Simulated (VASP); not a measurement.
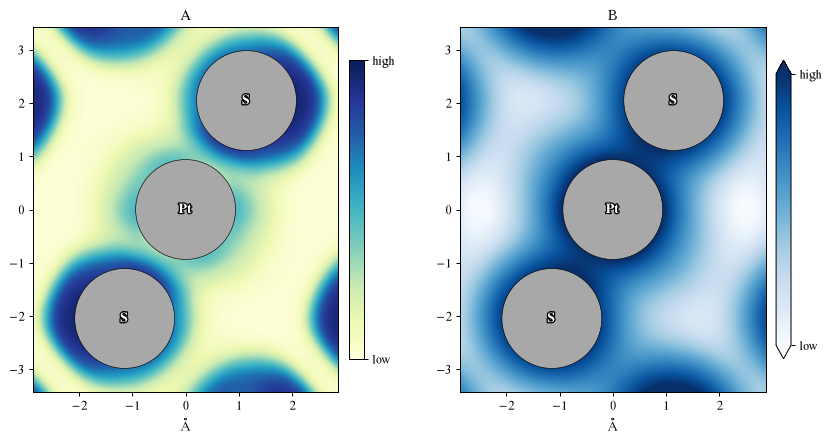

PtS$_{2}$: 2 fields on the (110) plane of the conventional cell, with unlabelled colour scales. Grey discs cover the atomic cores.

Space group P-3m1; not relaxed (largest force 1.2 eV/Å); computed pressure about 11 GPa in this cell.

Computed with Kohn-Sham DFT of a periodic cell, PBE, VASP PAW PBE potentials, recommended (VASP 6.6.1).

### Which field does each panel show? The fields are: electron localisation function and valence pseudo-density.

Panel A: electron localisation function. Panel B: valence pseudo-density. From the grid: Pt–S (2.34 Å): the density is about 0.7 e/Å³ at the midpoint; the ELF peaks at about 0.90 in the valence shell of S, 0.8 Å from its nucleus, and is about 0.55 at the midpoint.

Cost: the PBE single point behind this (3 atoms in its input) took 72 s (wall time) on one MPI rank of Intel Xeon Platinum 8375C (Ice Lake). Command: `mpirun -np 1 vasp_std > vasp.out`. The host was shared with other jobs.
